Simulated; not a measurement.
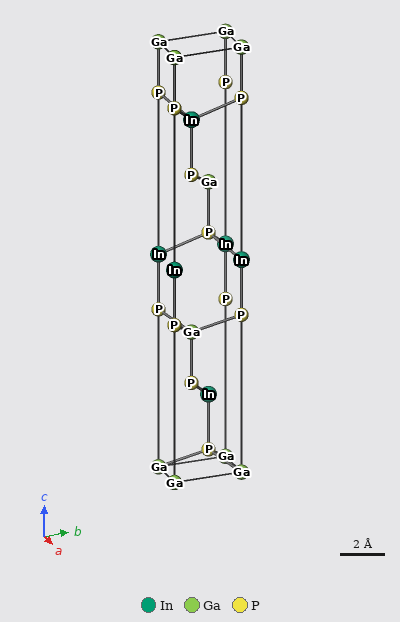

*The starting structure (ball-and-stick view of the cell 3 times as large as that of the calculation, set on its symmetry axes, seen slightly off an axis).*

Near neighbours in the crystal (not all of them lie inside the picture): In has 4 P at 2.52 to 2.58 Å; Ga has 4 P at 2.38 to 2.45 Å; P has 1 Ga at 2.38 Å and 3 In at 2.52 Å; P has 3 Ga at 2.45 Å and 1 In at 2.58 Å.

**Geometry relaxation of InGaP2**

The run: geometry relaxation of InGaP2 (R3m, 4 atoms in the cell). Method and program: DFT r2SCAN, scalar-relativistic, plane waves, PAW.

The structure derives from a Materials Project entry. The run did not end well.

**Input file**
```yaml
crystal:
  lattice:
    - [2.0273717651, 1.1705036343, 6.6343427726]
    - [-2.0273717651, 1.1705036343, 6.6343427726]
    - [0.0, -2.3410072687, 6.6343427726]
  atoms:
    - { symbol: In, position: [0.500247, 0.500247, 0.500247] }
    - { symbol: Ga, position: [0.000219, 0.000219, 0.000219] }
    - { symbol: P, position: [0.119575, 0.119575, 0.119575] }
    - { symbol: P, position: [0.629958, 0.629958, 0.629958] }
basis:
  ecutwfc: 500
kpoints:
  mp_grid: { grid: [12, 12, 12] }
hamiltonian:
  xc: r2scan
scf:
  occupations: { method: gaussian, width: 0.02 }
output:
  forces: true
  stress: true
  eigenvalues: true
  write_density: true
  write_potential: true
  elf: true
  volumetric_format: npy
relax:
  adjacent_minimum: "off"
  f_tol: 0.005
  max_steps: 80
  cell: { stress_tol: 0.05 }
```

Launch command:
```bash
dft run input.yaml --threads 1 --pin off --max-ram 2560MiB --backend cpu --events-out ev --progress --plain --runs-dir out
```

**The program's output**
```
basis.fft_grid_basis auto: the FFT boxes are laid along the combinations [[1, -1, 0], [0, 1, 0], [0, -1, 1]] of the cell's own vectors, 4.055, 7.035 and 4.055 Å long. The dense box has 30×54×30 points. Along the cell's own vectors, as sized, it would have 54×54×54, 3.24 times as many. Of the 6 symmetry operations that the crystal satisfies within crystal.symmetry.tolerance (time reversal apart; of a slab, those that keep its plane) the dense box along the cell's own vectors carries 6, and the one as laid loses 4 of those. basis.fft_grid_basis: typed keeps the cell's own vectors: state it where this run's energies or levels are differenced outside the engine with another run's, or held beside a run that keeps those vectors. Those combinations have planes normal to reciprocal vector 3, as the cell's own vectors have. Each planar average written beside output.write_density, output.write_potential has a row for each plane of the box: 30. The volumetric files lie along those combinations, not along the cell's own vectors: a cube or XSF file states them, and fields.json those of NumPy files.
Engine: dft, x86_64-unknown-linux-gnu
Pseudopotentials: kind: paw
Pseudopotential: In, paw, valence charge 13, recommended cutoff 500 eV (meta_gga), In.paw
Pseudopotential: Ga, paw, valence charge 13, recommended cutoff 500 eV (meta_gga), Ga.paw
Pseudopotential: P, paw, valence charge 5, recommended cutoff 500 eV (meta_gga), P.paw
Functional definition: r2SCAN
  parameter k0 = 0.174
  parameter k1 = 0.065
  parameter a1 = 4.9479
  exchange = r2scan_x(k0 = k0, k1 = k1, a1 = a1)
  correlation = r2scan_c
Crystal: 4 atoms, lattice volume = 94.462 Å³
Basis set: ecut = 500 eV, 2437 PW (Γ), FFT grids on a1−a2, a2, −a2+a3, exchange–correlation on 120×216×120 points (64 copies of the dense FFT grid, shifted against one another)
Bands: 22, of which v1, the nominal top of the filled ones, is band 18 counted from 1 (17 counted from 0)
Symmetry: 6 space group operations
Space group: R3m (ITA 160), of the structure as read, at distance tolerance 4.6e-5 Å
k-points: 189 of 1728 (time reversal used)
Non-local potential: In, projectors of the file, l = 0: 2, l = 1: 2, l = 2: 2, l = 3: 2
Non-local potential: Ga, projectors of the file, l = 0: 2, l = 1: 2, l = 2: 3, l = 3: 1
Non-local potential: P, projectors of the file, l = 0: 2, l = 1: 2, l = 2: 2
PAW form: soft (Blöchl's): semilocal exchange-correlation on the pseudo side does not see the compensation charge
PAW frozen core: In, regenerated for the run's functional (the file was generated under x = pbe(κ = 0.804, μ = 0.2195149727645171), c = pbe(β = 0.06672455060314922))
PAW frozen core: Ga, regenerated for the run's functional (the file was generated under x = pbe(κ = 0.804, μ = 0.2195149727645171), c = pbe(β = 0.06672455060314922))
PAW frozen core: P, regenerated for the run's functional (the file was generated under x = pbe(κ = 0.804, μ = 0.2195149727645171), c = pbe(β = 0.06672455060314922))
PAW one-centre angular grid: In, 590 points (default); XC on 289 of its mesh's 2783 points in the sphere
PAW one-centre angular grid: Ga, 590 points (default); XC on 160 Gauss nodes
PAW one-centre angular grid: P, 302 points (default); XC on 160 Gauss nodes
Initial density: superposition of atomic densities (neutral atoms: chi_scale 0, normalization atom), corrected by the library's trained network
Initial wavefunctions: pseudopotential atomic-orbital guess
Functional: x = r2scan, c = r2scan; τ floored in thin density (d = 2e-4 eV/Å³)
SCF iter   1: F=—  HF=-10922.030405 eV  |F-HF|=—  |Δ(HF+E_count)|=         —  Δρ=7.71e-3  dr2=3.97e-2  dr2_τ=1.67e-2  ethr=1.77e-3  ⟨swp⟩=6.7  Hψ=22642  notcnv=0
preconditioner: auto → Resta (q_TF=auto, 2.323 Å⁻¹)  ε∞=3.6  [insulator: Δε(μ)=0.920 eV  Ē_g=14.223 eV  σ=0.020 eV  W_gap=1.00  n_scr=22 (ndim 8)  ℏωp=22.9 eV  f_vac=0.020  D(μ)=0.00/eV (n_scr^D=0)  ε∞_Penn≈3.6]
SCF iter   2: F=—  HF=-10922.041689 eV  |F-HF|=—  |Δ(HF+E_count)|=   1.13e-2  Δρ=2.32e-3  dr2=3.72e-3  dr2_τ=2.00e-4  ethr=1.10e-4  ⟨swp⟩=3.0  Hψ=10494  notcnv=0
SCF iter   3: F=—  HF=-10922.041218 eV  |F-HF|=—  |Δ(HF+E_count)|=   4.71e-4  Δρ=1.63e-3  dr2=1.41e-3  dr2_τ=2.82e-5  ethr=1.03e-5  ⟨swp⟩=2.0  Hψ=8317  notcnv=0
SCF iter   4: F=—  HF=-10922.041326 eV  |F-HF|=—  |Δ(HF+E_count)|=   1.08e-4  Δρ=3.53e-4  dr2=1.16e-4  dr2_τ=3.75e-6  ethr=3.91e-6  ⟨swp⟩=3.0  Hψ=7847  notcnv=0
SCF iter   5: F=—  HF=-10922.041351 eV  |F-HF|=—  |Δ(HF+E_count)|=   2.43e-5  Δρ=7.54e-5  dr2=7.02e-6  dr2_τ=3.55e-7  ethr=3.23e-7  ⟨swp⟩=2.8  Hψ=7787  notcnv=0
SCF iter   6: F=—  HF=-10922.041354 eV  |F-HF|=—  |Δ(HF+E_count)|=   3.09e-6  Δρ=1.81e-5  dr2=6.36e-7  dr2_τ=1.92e-8  ethr=1.95e-8  ⟨swp⟩=2.2  Hψ=6593  notcnv=0
SCF iter   7: F=-10922.041354 eV  HF=-10922.041354 eV  |F-HF|=6.63e-9  |Δ(HF+E_count)|=   1.60e-7  Δρ=5.44e-6  dr2=3.24e-8  dr2_τ=2.22e-9  ethr=2.78e-10  ⟨swp⟩=12.8  Hψ=35149  notcnv=0
SCF 1 converged in 7 iterations: F = -10922.041354 eV  dr2 = 3.24e-8
  greatest PAW one-centre occupation: 0.994 electrons in one spin orbital (limit 2), on the Ga atom at site 1 (counted from 0), in its partial waves of l = 2
relax step   1: F+E_penalty+E_count = -10922.04135400 eV  Δ(F+E_penalty+E_count) = +0.000e0 eV  max|allowed force component| = 4.860e-2 eV/Å  Δτ_max = 0.0000 Å  P = -1.937 GPa  Ω = 94.462 Å³  (7 SCF iters, dr2 threshold 1.00e-7 eV, accepted)
Crystal: 4 atoms, lattice volume = 91.813 Å³
Basis set: ecut = 500 eV, 2383 PW (Γ), FFT grids on a1−a2, a2, −a2+a3, exchange–correlation on 120×216×120 points (64 copies of the dense FFT grid, shifted against one another)
Initial density: handed on by an earlier stage of this run
Initial wavefunctions: those handed on with the density
iter 1 solved again at ethr=4.97e-6 eV; its pass at ethr=3.10e-3 eV (dr2=1.79e-3 eV) is discarded
SCF iter   1: F=—  HF=-10922.035911 eV  |F-HF|=—  |Δ(HF+E_count)|=         —  Δρ=1.19e-3  dr2=1.73e-3  dr2_τ=7.42e-3  ethr=4.97e-6  ⟨swp⟩=2.0  Hψ=27239  notcnv=0
preconditioner: auto → Resta (q_TF=auto, 2.334 Å⁻¹)  ε∞=3.7  [insulator: Δε(μ)=1.077 eV  Ē_g=14.221 eV  σ=0.020 eV  W_gap=1.00  n_scr=22 (ndim 8)  ℏωp=23.3 eV  f_vac=0.008  D(μ)=0.00/eV (n_scr^D=0)  ε∞_Penn≈3.7]
SCF iter   2: F=—  HF=-10922.056841 eV  |F-HF|=—  |Δ(HF+E_count)|=   2.09e-2  Δρ=9.40e-4  dr2=1.31e-3  dr2_τ=1.24e-5  ethr=4.80e-6  ⟨swp⟩=3.5  Hψ=9640  notcnv=0
SCF iter   3: F=—  HF=-10922.056645 eV  |F-HF|=—  |Δ(HF+E_count)|=   1.96e-4  Δρ=3.57e-4  dr2=1.57e-4  dr2_τ=4.16e-6  ethr=3.65e-6  ⟨swp⟩=2.0  Hψ=5395  notcnv=0
SCF iter   4: F=—  HF=-10922.056670 eV  |F-HF|=—  |Δ(HF+E_count)|=   2.43e-5  Δρ=1.48e-4  dr2=2.42e-5  dr2_τ=5.79e-7  ethr=4.37e-7  ⟨swp⟩=2.0  Hψ=7435  notcnv=0
SCF iter   5: F=—  HF=-10922.056669 eV  |F-HF|=—  |Δ(HF+E_count)|=   3.79e-7  Δρ=7.35e-5  dr2=7.47e-6  dr2_τ=7.41e-8  ethr=6.72e-8  ⟨swp⟩=2.0  Hψ=7561  notcnv=0
SCF iter   6: F=—  HF=-10922.056667 eV  |F-HF|=—  |Δ(HF+E_count)|=   2.24e-6  Δρ=5.78e-5  dr2=4.63e-6  dr2_τ=2.89e-8  ethr=2.07e-8  ⟨swp⟩=2.3  Hψ=7155  notcnv=0
SCF iter   7: F=—  HF=-10922.056667 eV  |F-HF|=—  |Δ(HF+E_count)|=   4.54e-7  Δρ=2.93e-5  dr2=1.10e-6  dr2_τ=9.93e-9  ethr=1.29e-8  ⟨swp⟩=2.1  Hψ=5024  notcnv=0
SCF iter   8: F=-10922.056666 eV  HF=-10922.056667 eV  |F-HF|=4.65e-8  |Δ(HF+E_count)|=   1.19e-7  Δρ=8.22e-6  dr2=1.04e-7  dr2_τ=8.59e-10  ethr=1.11e-9  ⟨swp⟩=11.8  Hψ=33296  notcnv=0
SCF 2 converged in 8 iterations: F = -10922.056666 eV  dr2 = 1.04e-7
relax step   2: F+E_penalty+E_count = -10922.05666647 eV  Δ(F+E_penalty+E_count) = -1.531e-2 eV  max|allowed force component| = 1.375e-1 eV/Å  Δτ_max = 0.0120 Å  P = +0.117 GPa  Ω = 91.813 Å³  energy of the carried Pulay correction = +4.375e-4 eV  (8 SCF iters, dr2 threshold 4.00e-7 eV, accepted)
Crystal: 4 atoms, lattice volume = 91.876 Å³
iter 1 solved again at ethr=8.26e-7 eV; its pass at ethr=3.10e-3 eV (dr2=2.97e-4 eV) is discarded
SCF iter   1: F=—  HF=-10922.057457 eV  |F-HF|=—  |Δ(HF+E_count)|=         —  Δρ=5.14e-4  dr2=3.22e-4  dr2_τ=3.07e-4  ethr=8.26e-7  ⟨swp⟩=3.4  Hψ=25832  notcnv=0
preconditioner: auto → Resta (q_TF=auto, 2.334 Å⁻¹)  ε∞=3.7  [insulator: Δε(μ)=1.086 eV  Ē_g=14.212 eV  σ=0.020 eV  W_gap=1.00  n_scr=22 (ndim 8)  ℏωp=23.2 eV  f_vac=0.012  D(μ)=0.00/eV (n_scr^D=0)  ε∞_Penn≈3.7]
SCF iter   2: F=—  HF=-10922.057756 eV  |F-HF|=—  |Δ(HF+E_count)|=   2.99e-4  Δρ=2.87e-4  dr2=5.78e-5  dr2_τ=1.65e-6  ethr=8.26e-7  ⟨swp⟩=2.0  Hψ=5877  notcnv=0
SCF iter   3: F=—  HF=-10922.057768 eV  |F-HF|=—  |Δ(HF+E_count)|=   1.16e-5  Δρ=9.09e-5  dr2=6.17e-6  dr2_τ=1.76e-7  ethr=1.60e-7  ⟨swp⟩=2.6  Hψ=6600  notcnv=0
SCF iter   4: F=-10922.057770 eV  HF=-10922.057770 eV  |F-HF|=2.38e-7  |Δ(HF+E_count)|=   2.09e-6  Δρ=1.69e-5  dr2=2.36e-7  dr2_τ=1.24e-8  ethr=1.11e-9  ⟨swp⟩=12.2  Hψ=38447  notcnv=0
SCF 3 converged in 4 iterations: F = -10922.057770 eV  dr2 = 2.36e-7
relax step   3: F+E_penalty+E_count = -10922.05776966 eV  Δ(F+E_penalty+E_count) = -1.103e-3 eV  max|allowed force component| = 3.227e-2 eV/Å  Δτ_max = 0.0126 Å  P = +0.020 GPa  Ω = 91.876 Å³  energy of the carried Pulay correction = +4.269e-4 eV  (4 SCF iters, dr2 threshold 4.00e-7 eV, accepted)
```

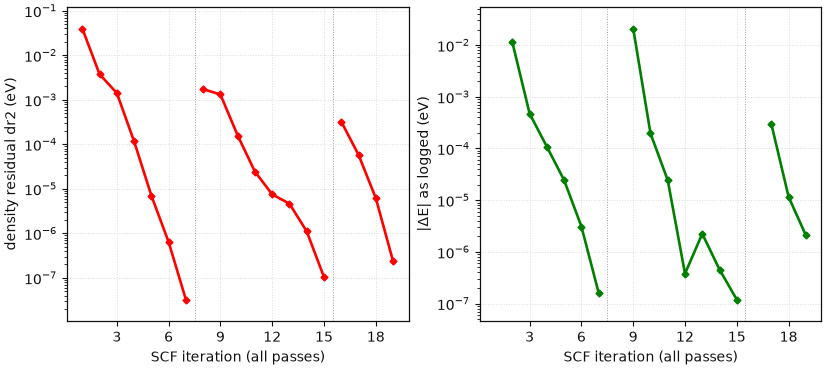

*Convergence of the self-consistent field: density residual dr2 and size of the energy change against the SCF iteration. The dotted lines part the SCF passes of the relaxation: geometry steps, rejected trials and re-solves on a re-selected basis.*

The passes take 7, 8 and 4 iterations.

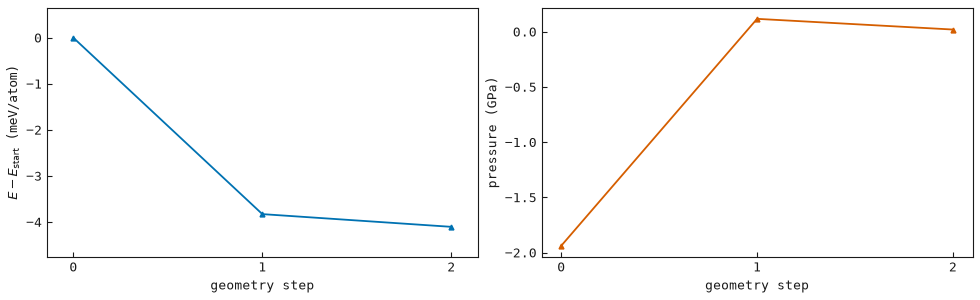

*Progress of the relaxation, step by step (the first geometry is step 0 here and step 1 in the log).*

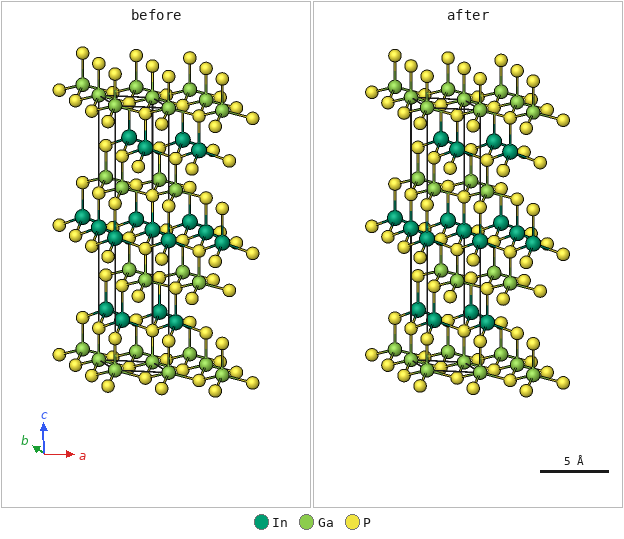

*Before (left) and after (right) the relaxation, at one scale (ball-and-stick view of the cell 3 times as large as that of the calculation, set on its symmetry axes, repeated 2 × 2 × 1, with bonded neighbours outside it, seen slightly off an axis).*

The run was cut off at its time limit before it had confirmed the relaxation, so the last structure need not be the relaxed one. The atom that moves furthest relative to the cell is In1 (0.008 Å). Largest moves by element: In 0.008 Å, P 0.007 Å, Ga 0.001 Å. Cell: a = b 4.055 → 4.014 Å (−1.0 %), c 19.903 → 19.757 Å (−0.7 %). Volume −2.7 %. Among the contacts that change: In1–P4 2.582 → 2.555 Å, Ga2–P4 2.454 → 2.429 Å, Ga2–P3 2.376 → 2.352 Å, In1–P3 2.523 → 2.505 Å. The space group stays R3m (No. 160). The energy falls by 4.1 meV per atom in 2 geometry steps. Largest force component: 0.049 eV/Å at the start, 0.032 eV/Å at the end. Pressure: −1.94 GPa at the start and 0.02 GPa at the end. (Atoms are counted from 1 in the order of the input.)

```
Step cancelled. What follows is not a result of the run: it is the report of the last solve that finished, which converged after 4 SCF iterations.
Free energy (F): -10922.057770 eV
Harris-Foulkes:  -10922.057770 eV  (|F-HF|=2.38e-7)
Internal energy: -10922.057770 eV  (E = F + TS)
E sigma→0 (E₀):  -10922.057770 eV
Fermi energy:    7.371296 eV
--- Per-component energies (eV) ---
  E_band       = -133.744085
  E_kinetic    = 497.957822
  E_local      = -3633.678895  (includes V_loc(G=0)·N_el)
  E_nonlocal   = 862.300515
  E_hartree    = 1587.674769
  E_xc         = -379.506658
  E_vxc        = -295.400562  (∫ρ·V_xc dr)
  E_paw        = -7341.762015  (= ΣΔE_a)
  E_vpaw       = -756.499596  (= ΣTr[D̂ρ^β])
  E_aug_tail   = -0.000017  (compensation charges beyond the density's cutoff)
  E_vtau       = 16.215903  (kinetic-family band-sum trace: ∫τ·v_τ [+ j·A + Jᵃ·Aᵃ] dr)
  E_ewald      = -2515.174082
  E_core_change = 0.130792  (= ΣΔE_core)
  E_smearing   = -0.000000  (= −TS)
  E_closure    = 0.000000  (closes the sum)
  Σ components = -10922.057770   (vs F -10922.057770, Δ=0.00e0)
--- Forces (eV/Å), atoms counted from 1 ---
  atom   1  In    -0.00000000     0.00000000    -0.00448887
  atom   2  Ga     0.00000000    -0.00000000     0.01229042
  atom   3  P      0.00000000    -0.00000000     0.02442766
  atom   4  P     -0.00000000     0.00000000    -0.03227988
  max |Σ_I F_I| component: 5.07e-5 eV/Å
--- Stress (GPa, compression-positive) ---
       -0.017105       0.000000       0.000000
        0.000000      -0.017105      -0.000000
        0.000000      -0.000000       0.014229
  P = ⅓ Tr σ = -0.0067 GPa (-0.067 kbar)
--- Band table (eV; the first three rows and the last of 189) ---
  k-point 0: bands = ["-8.4086", "-8.3360", "-8.3360", "-8.2621", "-8.2621", "-7.9706", "-7.9033", "-7.9033", "-7.7369", "-7.7369", "-5.6938", "-3.7315", "0.3878", "5.5492", "5.5492", "6.6165", "6.8306", "6.8306", "7.9117", "8.9311", "10.9145", "10.9145"]
  k-point 1: bands = ["-8.4079", "-8.3389", "-8.3340", "-8.2630", "-8.2618", "-7.9730", "-7.9050", "-7.8980", "-7.7400", "-7.7363", "-5.6127", "-3.6782", "0.4394", "4.9777", "5.4547", "6.1289", "6.5387", "6.6668", "8.5090", "9.3531", "10.8044", "11.1550"]
  k-point 2: bands = ["-8.4067", "-8.3464", "-8.3285", "-8.2654", "-8.2608", "-7.9868", "-7.9017", "-7.8841", "-7.7479", "-7.7340", "-5.3757", "-3.5278", "0.5708", "3.9747", "4.9736", "5.2215", "6.2093", "6.2802", "9.2138", "9.9609", "10.6489", "11.5361"]
  k-point 188: bands = ["-8.4051", "-8.3350", "-8.3350", "-8.2611", "-8.2611", "-7.9808", "-7.9050", "-7.9050", "-7.7375", "-7.7375", "-5.1121", "-4.7501", "2.7889", "3.1416", "5.7682", "5.7682", "6.4382", "6.4382", "8.3697", "9.6765", "11.4054", "11.4054"]
End of that report.
Error: SIGTERM received: cancelled by the caller after 3 completed ionic steps
```

**Trajectory as extended XYZ (Å, eV, eV/Å), 3 frames, from step=1 to step=3**
```
4
Lattice="2.0274 1.1705 6.6343 -2.0274 1.1705 6.6343 0.0000 -2.3410 6.6343" Properties=species:S:1:pos:R:3:forces:R:3 step=1 energy=-10922.04135 pressure_GPa=-1.94
In    0.0000    0.0000    9.9564    0.0000   0.0000   0.0320
Ga    0.0000    0.0000    0.0044    0.0000   0.0000   0.0457
P     0.0000    0.0000    2.3799    0.0000   0.0000  -0.0291
P     0.0000    0.0000   12.5381    0.0000   0.0000  -0.0486
4
Lattice="2.0060 1.1582 6.5865 -2.0060 1.1582 6.5865 0.0000 -2.3163 6.5865" Properties=species:S:1:pos:R:3:forces:R:3 step=2 energy=-10922.05667 pressure_GPa=0.12
In    0.0000    0.0000    9.8930    0.0000   0.0000  -0.0318
Ga    0.0000    0.0000    0.0052    0.0000   0.0000   0.0102
P     0.0000    0.0000    2.3653    0.0000   0.0000  -0.1158
P     0.0000    0.0000   12.4356    0.0000   0.0000   0.1375
4
Lattice="2.0068 1.1586 6.5856 -2.0068 1.1586 6.5856 0.0000 -2.3173 6.5856" Properties=species:S:1:pos:R:3:forces:R:3 step=3 energy=-10922.05777 pressure_GPa=0.02
In    0.0000    0.0000    9.8910    0.0000   0.0000  -0.0045
Ga    0.0000    0.0000    0.0033    0.0000   0.0000   0.0123
P     0.0000    0.0000    2.3552    0.0000   0.0000   0.0244
P     0.0000    0.0000   12.4465    0.0000   0.0000  -0.0323
```

**Outcome**

- outcome: stopped at the time limit
- space group (tolerance 0.01 Å): R3m (160)
- final cell: a = 6.981 Å, b = 6.981 Å, c = 6.981 Å, α = 33.41°, β = 33.41°, γ = 33.41°
- hardware: 1 thread of Intel Xeon @ 2.50GHz (Skylake/Cascade Lake), 189 GiB of memory available, shared host
- wall time: 12 min
- peak memory: 0.86 GiB

**Diagnosis**

The run was cut off by its time limit, so the output is incomplete.
